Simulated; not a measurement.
Run report: Si$_{16}$O$_{33}$, geometry relaxation (part 3 of 3)

The same run, continued: Si$_{16}$O$_{33}$ (defect cell, 49 atoms in the cell); DFT PBE, scalar-relativistic, plane waves, PAW, spin-polarised; cutoff 420 eV, 2×2×2 k-mesh, Gaussian smearing of 0.05 eV, collinear spins. The structure derives from an entry of the Crystallography Open Database.

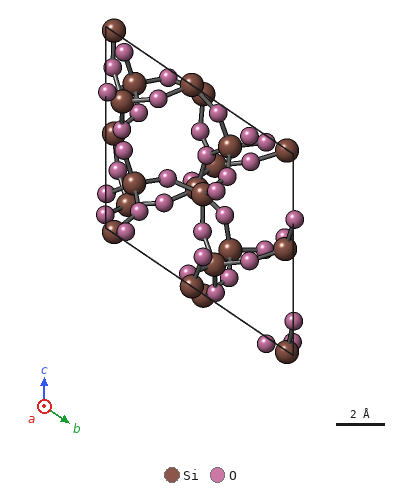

Figure 1. The geometry at step 8 of the log (ball-and-stick view of the cell of the calculation, along the a axis).

**Output, continued**
```
--- Relaxed structure (8 steps of the walk, 8 accepted, 0 SCFs on fresh bases) ---
  F+E_penalty+E_count = -28945.95652465 eV   max|allowed force component| = 2.231e-2 eV/Å
  atoms:
    - { symbol: Si, position: [0.6645903687740806, 0.1506985809832036, 0.31678232417010405] }
    - { symbol: Si, position: [0.15191549294933232, 0.6646349813773733, 0.310379731878513] }
    - { symbol: Si, position: [0.16821646490055106, 0.1528209150491763, 0.8123731744195353] }
    - { symbol: Si, position: [0.6457973110269853, 0.6627936446680367, 0.8234911384180205] }
    - { symbol: Si, position: [0.7765597664342188, 0.4589332410677334, 0.001070745889496988] }
    - { symbol: Si, position: [0.2932543481707657, 0.9667331462391927, -0.00392501008572943] }
    - { symbol: Si, position: [0.27516885756802767, 0.48711030404529077, 0.5042834305741752] }
    - { symbol: Si, position: [0.7898374376181044, 0.9567075648881191, 0.5007038215442758] }
    - { symbol: Si, position: [0.10111076830860269, 0.11851268782916985, 0.19011887359158613] }
    - { symbol: Si, position: [0.58817281170978, 0.5784583634211514, 0.18427699957296895] }
    - { symbol: Si, position: [0.5965743738490328, 0.08835104811903353, 0.6846270667586623] }
    - { symbol: Si, position: [0.07794464669240625, 0.5833131658298464, 0.678651734690942] }
    - { symbol: Si, position: [0.7249366793900331, 0.04334337289972634, 0.007952907817978083] }
    - { symbol: Si, position: [0.21583822974554498, 0.5200957002677611, -0.006497142763528391] }
    - { symbol: Si, position: [0.22137024571487662, 0.043398762087498516, 0.4964764337467379] }
    - { symbol: Si, position: [0.7006273050482468, 0.5180368600432885, 0.4957465616775797] }
    - { symbol: O, position: [0.0971678028210403, 0.06407587588902035, 0.32657344144041484] }
    - { symbol: O, position: [0.5681169154530069, 0.51569039927615, 0.30902046570850816] }
    - { symbol: O, position: [0.5843027526087651, 0.03629125009572219, 0.8203272903635369] }
    - { symbol: O, position: [0.08090664155389923, 0.5029139045737205, 0.7974454651093165] }
    - { symbol: O, position: [0.6563663141158111, 0.32893443597594213, 0.4545317012347942] }
    - { symbol: O, position: [0.1437908102623787, 0.8490463547494669, 0.4291459266567377] }
    - { symbol: O, position: [0.16897158427260003, 0.33310515363511417, 0.9576526538690375] }
    - { symbol: O, position: [0.6698122326465137, 0.8558068880885901, 0.966790207773057] }
    - { symbol: O, position: [0.47570380765923903, 0.0029848140079306307, 0.17194802108896703] }
    - { symbol: O, position: [0.9653615787060394, 0.5183736795806531, 0.18457809966189992] }
    - { symbol: O, position: [0.9789109882477252, 0.0080565593009648, 0.6800134242650746] }
    - { symbol: O, position: [0.44840372632493974, 0.5376108671385227, 0.7006270445159881] }
    - { symbol: O, position: [0.6369311492572969, 0.4400751248864202, 0.05069975999909855] }
    - { symbol: O, position: [0.16407045422624372, 0.9966389460758771, 0.06397451444378588] }
    - { symbol: O, position: [0.11675682197036291, 0.459766079210093, 0.5244070920930584] }
    - { symbol: O, position: [0.6518419101850729, 0.9548886441603106, 0.5564236079982638] }
    - { symbol: O, position: [0.7958224707521482, 0.09454536111905137, 0.44543810186158267] }
    - { symbol: O, position: [0.2919536594335017, 0.6351082586382572, 0.46502105615850775] }
    - { symbol: O, position: [0.3089936283148147, 0.09746959499520702, 0.9345067086544402] }
    - { symbol: O, position: [0.7667000690690129, 0.5996588478848628, 0.9497296737362106] }
    - { symbol: O, position: [0.7271592340040877, 0.17734873792252784, 0.19481588692678922] }
    - { symbol: O, position: [0.2060189851271777, 0.6579407565085571, 0.16880670509648665] }
    - { symbol: O, position: [0.22247529576958233, 0.17502461313628478, 0.6827955852138914] }
    - { symbol: O, position: [0.6814013712850542, 0.6485815383381414, 0.6659988191039534] }
    - { symbol: O, position: [0.9119811588468067, 0.10609495004805686, 0.0493509269427278] }
    - { symbol: O, position: [0.4086324761603428, 0.5854598066622426, 0.049701832233420964] }
    - { symbol: O, position: [0.41278251795687443, 0.08502646127198185, 0.5433119617179399] }
    - { symbol: O, position: [0.8932634783373135, 0.5893905495172214, 0.5563397013617992] }
    - { symbol: O, position: [0.24022708089561745, 0.31038234772007683, 0.3212694401619082] }
    - { symbol: O, position: [0.735846858600914, 0.766656402138538, 0.3215322883315138] }
    - { symbol: O, position: [0.7377264786804979, 0.2797607129091415, 0.818539637504052] }
    - { symbol: O, position: [0.2227230134921533, 0.7727833054697044, 0.8175996155407256] }
    - { symbol: O, position: [0.9578828948625766, 0.7664651249600484, 0.9408870563311943] }
--- Löwdin populations: 49 sites ---
  site symbol       q [e]    m [muB]
     0     Si      2.2152    -0.0000
     1     Si      2.2117    -0.0004
     2     Si      2.2166    -0.0001
     3     Si      2.2135    -0.0097
     4     Si      2.2100     0.0002
     5     Si      2.2032    -0.0004
     6     Si      2.2225     0.0001
     7     Si      2.2074    -0.0000
     8     Si      2.2109    -0.0059
     9     Si      2.2143     0.0000
    10     Si      2.2137    -0.0000
    11     Si      2.2112    -0.0017
    12     Si      2.2138    -0.0001
    13     Si      2.2129    -0.0005
    14     Si      2.2084    -0.0003
    15     Si      2.2129    -0.0019
    16      O      6.7822     0.0041
    17      O      6.7808     0.0022
    18      O      6.7813     0.0001
    19      O      6.7795    -0.0001
    20      O      6.7808     0.0003
    21      O      6.7856    -0.0000
    22      O      6.7812     0.0001
    23      O      6.7806    -0.0005
    24      O      6.7807     0.0020
    25      O      6.7832    -0.0001
    26      O      6.7825    -0.0000
    27      O      6.7812     0.0032
    28      O      6.7803     0.0052
    29      O      6.7390     0.1130
    30      O      6.7832     0.0003
    31      O      6.7845     0.0000
    32      O      6.7823     0.0001
    33      O      6.7819     0.0007
    34      O      6.7799     0.0049
    35      O      6.7629     0.0560
    36      O      6.7804     0.0001
    37      O      6.7817     0.0076
    38      O      6.7817     0.0003
    39      O      6.7448     0.0961
    40      O      6.7789     0.0005
    41      O      6.7816     0.0002
    42      O      6.7849     0.0000
    43      O      6.7814     0.0024
    44      O      6.7819     0.0020
    45      O      6.7825    -0.0000
    46      O      6.7822     0.0004
    47      O      6.7860    -0.0007
    48      O      6.1499     1.7240
  spilling = 0.013476 (of n_electrons = 262.000000)
settings of this run that can trade accuracy for cost: output.eigenvalues: false. Do not mix this run's numbers with those of runs without the same settings; the input reference describes each key
```

**Trajectory as extended XYZ (Å, eV, eV/Å), 2 of the 8 frames kept, from step=1 to step=8**
```
49
Lattice="-4.9329 4.9329 6.4645 4.9329 -4.9329 6.4645 4.9329 4.9329 -6.4645" Properties=species:S:1:pos:R:3:forces:R:3 step=1 energy=-28944.47607
Si   -0.8992    4.0337    3.2323   -0.4378  -0.0279   0.0457
Si    4.0337   -0.8992    3.2323    0.1288  -0.1057   0.0870
Si    4.0337    4.0337   -3.2323   -0.0906  -0.0108   0.0444
Si    3.9994    4.0062    3.2479    3.9854   1.5703  -0.9279
Si   -1.5672    1.5672    8.0806   -0.1710   0.2390  -0.2740
Si    3.3657   -3.3657    8.0806   -0.2532   0.0396   0.1499
Si    3.3657    1.5672    1.6161    0.2606  -0.3302  -0.1594
Si    3.3657    1.5672    8.0806    0.0046  -0.0589   0.0534
Si    0.9081    0.9119    0.0126   -0.3508  -0.6570  -1.8061
Si    0.8992    0.8992    6.4645    0.1172  -0.0637   0.0471
Si    0.8992    5.8321    0.0000    0.0665   0.0929  -0.1430
Si    5.8321    0.8992    0.0000   -0.2030   0.7499   0.9970
Si   -3.3657    3.3657    4.8484    0.1481   0.0457   0.1470
Si    1.5672   -1.5672    4.8484   -0.1126  -0.2869   0.2125
Si    1.5672    3.3657   -1.6161   -0.0336   0.2821  -0.1908
Si    1.5721    3.3956    4.8518   -0.9048  -1.0018   0.4547
O     1.2978    1.8089   -1.3273    0.0229  -0.8481   1.0280
O     1.3237    1.7984    5.1841    0.2686   0.9229  -0.3890
O     1.3237    6.7313   -1.2804    0.0296  -0.2010  -0.0844
O     6.2385    1.8053   -1.2329    0.1369   1.1740  -1.3981
O     0.6681    3.7901    3.5680    0.4004   0.1039  -0.0882
O     5.6010   -1.1428    3.5680   -0.1213   0.2226  -0.3191
O     5.6010    3.7901   -2.8965    0.0474   0.0007  -0.1901
O     5.6362    3.7990    3.5765   -1.7103  -0.0536  -1.3294
O    -1.3237    3.1345    1.9518    0.0388   0.0386  -0.1682
O    -1.3237    3.1345    8.4163   -0.0530  -0.0387  -0.1937
O    -1.3237    8.0674    1.9518   -0.0575  -0.0127  -0.2240
O     3.6092    3.1345    1.9518   -0.2305  -0.0293  -0.1786
O    -0.6681    1.1428    6.8002   -0.0259  -0.0687  -0.1214
O     4.2649   -3.7866    6.8043    0.5282   0.2332   0.6304
O     4.2648    1.1428    0.3357   -0.2629  -0.0343   0.0179
O     4.2648    1.1428    6.8002   -0.0234  -0.0441  -0.1936
O    -1.1428    5.6010    2.8965    0.1168  -0.0121   0.1841
O     3.7901    0.6681    2.8965   -0.0262   0.1208   0.1608
O     3.7901    5.6010   -3.5680    0.0936  -0.0368   0.2169
O     3.7892    5.6049    2.9040   -0.0429  -0.1672  -2.5441
O    -1.7984    3.6092    4.5127    0.3470  -0.0485   0.1625
O     3.1345   -1.3237    4.5127   -0.0760  -0.0653   0.1748
O     3.1345    3.6092   -1.9518    0.0658  -0.0080   0.1841
O     3.1599    3.5941    4.5058   -2.9667  -4.4173   1.3477
O    -3.7892    4.2523    6.1285   -0.0077   0.8388   0.8030
O     1.1428   -0.6681    6.1288   -0.0663   0.1522   0.2009
O     1.1428    4.2648   -0.3357   -0.0443   0.0099   0.2675
O     1.1407    4.2971    6.1319    0.3076  -1.4810  -0.3881
O     1.7984    1.3237    1.2804    0.2501   0.2820   0.4907
O     1.7984    1.3237    7.7449    0.0026   0.0853   0.1740
O     1.7984    6.2566    1.2804    0.0303   0.0331   0.2577
O     6.7313    1.3237    1.2804    0.0994   0.0188   0.3509
O     3.6626    5.3300    4.8033    0.7747   2.8530   2.4190
49
Lattice="-4.9329 4.9329 6.4645 4.9329 -4.9329 6.4645 4.9329 4.9329 -6.4645" Properties=species:S:1:pos:R:3:forces:R:3 step=8 energy=-28945.95653
Si   -0.9723    4.0976    3.2226    0.0048   0.0035   0.0064
Si    4.0603   -0.9981    3.2721   -0.0018  -0.0016   0.0064
Si    3.9314    4.0833   -3.1762    0.0021   0.0066  -0.0056
Si    4.1460    3.9784    3.1359   -0.0055  -0.0058  -0.0095
Si   -1.5615    1.5721    7.9799   -0.0023   0.0029  -0.0119
Si    3.3028   -3.3416    8.1706    0.0080  -0.0074  -0.0055
Si    3.5331    1.4421    1.6678   -0.0037  -0.0089  -0.0011
Si    3.2931    1.6468    8.0537    0.0036   0.0064  -0.0012
Si    1.0237    0.8520    0.1907   -0.0223   0.0002   0.0023
Si    0.8611    0.9569    6.3504   -0.0009   0.0008  -0.0024
Si    0.8702    5.8842    0.0019   -0.0020   0.0064  -0.0013
Si    5.8407    0.8548   -0.1124   -0.0025   0.0066   0.0003
Si   -3.3230    3.4015    4.9151    0.0054  -0.0010   0.0083
Si    1.4688   -1.5329    4.7994    0.0026   0.0035   0.0003
Si    1.5712    3.3270   -1.4979    0.0002   0.0020   0.0016
Si    1.5448    3.3462    4.6733    0.0029  -0.0019   0.0014
O     1.4477    1.7742   -1.0688    0.0004  -0.0007   0.0033
O     1.2658    1.7830    5.0086   -0.0009   0.0019   0.0025
O     1.3433    6.7499   -1.2912   -0.0008  -0.0017   0.0013
O     6.0154    1.8520   -1.3810   -0.0023  -0.0030   0.0035
O     0.6270    3.8573    3.4312   -0.0040   0.0031  -0.0015
O     5.5959   -1.3620    3.6440   -0.0006   0.0017  -0.0017
O     5.5337    3.9144   -2.9451   -0.0027  -0.0001   0.0018
O     5.6866    3.8516    3.6126   -0.0003  -0.0011  -0.0006
O    -1.4837    3.1801    1.9829   -0.0024  -0.0007   0.0018
O    -1.2944    3.1155    8.3984    0.0007  -0.0014  -0.0044
O    -1.4347    8.1436    1.9843   -0.0036  -0.0082   0.0011
O     3.8962    3.0161    1.8449   -0.0013   0.0033  -0.0004
O    -0.7210    1.2212    6.6346   -0.0004  -0.0001  -0.0001
O     4.4226   -3.7914    7.0898    0.0060  -0.0056   0.0071
O     4.2789    0.8948    0.3369    0.0009   0.0016  -0.0017
O     4.2397    1.2499    6.7897   -0.0011   0.0012  -0.0003
O    -1.2620    5.6566    2.8762   -0.0002  -0.0048   0.0044
O     3.9867    0.6012    2.9869    0.0008   0.0034  -0.0020
O     3.5664    5.6533   -3.4135   -0.0064  -0.0011   0.0056
O     3.8609    5.5089    2.6933    0.0028  -0.0060   0.0042
O    -1.7512    3.6732    4.5878    0.0016   0.0008  -0.0022
O     3.0620   -1.3966    4.4938    0.0032   0.0036  -0.0011
O     3.1341    3.6022   -1.8443    0.0004  -0.0009   0.0002
O     3.1234    3.4472    4.2923    0.0078   0.0089   0.0042
O    -3.7319    4.2188    6.2623    0.0025  -0.0065  -0.0046
O     1.1174   -0.6271    6.1050   -0.0004  -0.0008  -0.0002
O     1.0633    4.2969   -0.2942    0.0008  -0.0038  -0.0011
O     1.2454    4.2433    5.9882    0.0006  -0.0005   0.0011
O     1.9309    1.2387    1.4826    0.0105   0.0034   0.0030
O     1.7381    1.4341    7.6344   -0.0002  -0.0005   0.0006
O     1.7787    6.2969    1.2861    0.0028   0.0001   0.0013
O     6.7465    1.3197    1.1501   -0.0010   0.0013  -0.0020
O     3.6971    5.5855    5.0647   -0.0020   0.0007  -0.0114
```

**Summary**

| quantity | value |
| --- | --- |
| outcome | converged |
| electrons treated | 262 |
| free energy | −28945.9565 eV |
| Fermi energy | 3.872 eV |
| net moment of the cell | 2.00 μB |
| integrated absolute moment | 2.08 μB |
| final volume | 629.22 Å³ |
| largest force (length of the vector) at the end | 0.022 eV/Å |
| hardware | 4 threads of Arm Neoverse V2, 24 GiB of memory available, shared host |
| wall time | 4.5 min (CPU time 18 min) |
| peak memory | 3.2 GiB |
